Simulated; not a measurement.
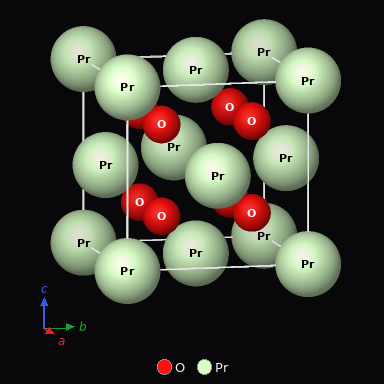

This spheres-only model is shown slightly off an axis. The frame is the conventional unit cell; atoms at its boundary are shown with their periodic copies.

Lattice: a = 5.40 Å, b = 5.40 Å, c = 5.40 Å, α = 90.00°, β = 90.00°, γ = 90.00°.

The composition is PrO$_{2}$.

Q: State the lattice type.

A: Face-centred cubic.

Q: State the space group and its number.

A: Fm-3m (No. 225), with O on 8c and Pr on 4a.

Q: What structure family is shown?

A: Fluorite (CaF₂ type).

The initial geometry was a structure as deposited in the Crystallography Open Database. Earlier steps of the study may have refined or changed the cell and positions. An electronic-structure calculation with the program was run on it.

Run time: a run of the calculation behind this (6 atoms in its input) needed 12 s of wall time on 2 threads of Arm Neoverse V1, with a peak memory of 0.41 GiB. The host was shared, and the program was a development build.
